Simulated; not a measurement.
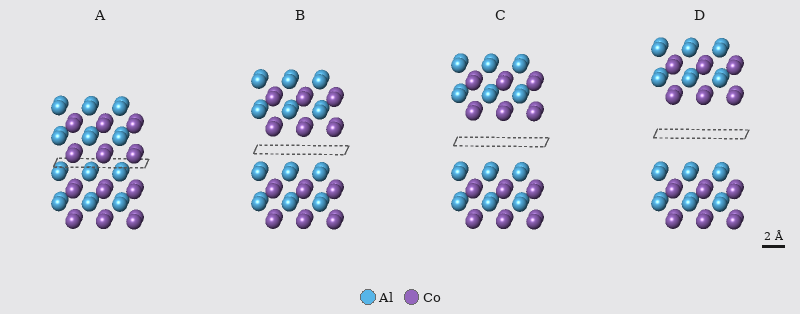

Frames of a one-coordinate scan of solid AlCo (Pm-3m). Style: spheres-only. Shown: the layers on both sides of the dashed plane, from the side, nearly along that plane.

Level of theory: DFT PBE, scalar-relativistic, plane waves, PAW. Settings: plane-wave cutoff 420 eV; k-point mesh 21 × 21 × 7; occupations gaussian; smearing width 0.15 eV; no spin polarisation. Energies (free energies at the smearing named) are counted from the relaxed crystal.

Which coordinate changes from frame to frame?

The crystal is pulled apart rigidly along the normal of the (1 0 0) plane of the conventional cell, at a cut between a plane of Al below and one of Co above, 1.43 Å apart. In the frames the opening is 0.50 Å (A), 3.00 Å (B), 4.50 Å (C), 6.00 Å (D). One cut stands in each cell, which starts 8.6 Å high; nothing is relaxed, and the dashed outline marks the cut. Their energies are 1.11 J/m², 5.76 J/m², 6.08 J/m², 6.10 J/m².

Limits of the set-up: an element that often carries a moment was run without spin polarisation.

Time and hardware: 12 of the runs behind this (PBE single point; inputs of 6 atoms) took 7.2 to 28 s of wall time each (median 15 s), on 2 threads of Intel Xeon 6975P-C (Granite Rapids). The hosts were shared, and the program was a development build.
